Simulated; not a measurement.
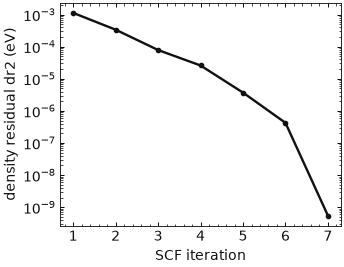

The plot shows the SCF iterations of a calculation: density residual dr2. The starting density is a sum of atomic densities corrected by a trained network.

AgI (2 atoms in the cell), run with an electronic-structure code.

```
crystal:
  lattice:
    - [0.0, 3.1909722142, 3.1909722142]
    - [3.1909722142, 0.0, 3.1909722142]
    - [3.1909722142, 3.1909722142, 0.0]
  atoms:
    - { symbol: Ag, position: [0.0, 0.0, 0.0] }
    - { symbol: I, position: [0.75, 0.75, 0.75] }
basis:
  ecutwfc: 420
  ecutrho_ratio: 1
kpoints:
  mp_grid: { grid: [8, 8, 8] }
hamiltonian:
  xc: pbe
scf:
  occupations: { method: fixed }
  max_iter: 100
output:
  forces: true
  eigenvalues: true
  stress: true
```

Launched with:
```bash
dft run input.yaml --threads 1 --pin off --max-ram 1228MiB --backend cpu --events-out ev --progress --plain --runs-dir out
```

How did this run end?

It converged, after 7 iterations. The residual falls at every step.

What is the residual at the start and at the end?

It starts near 10⁻³ and ends near 5 × 10⁻¹⁰ eV.

Is anything amiss with this input?

The input holds an odd setting (a density cutoff under four times that of the waves). The SCF closed; whether the result suffers can't be told from this run alone.

Run time: the run behind this (2 atoms in its input) took 6.1 s of wall time on one thread (processor not recorded). The program was a development build.
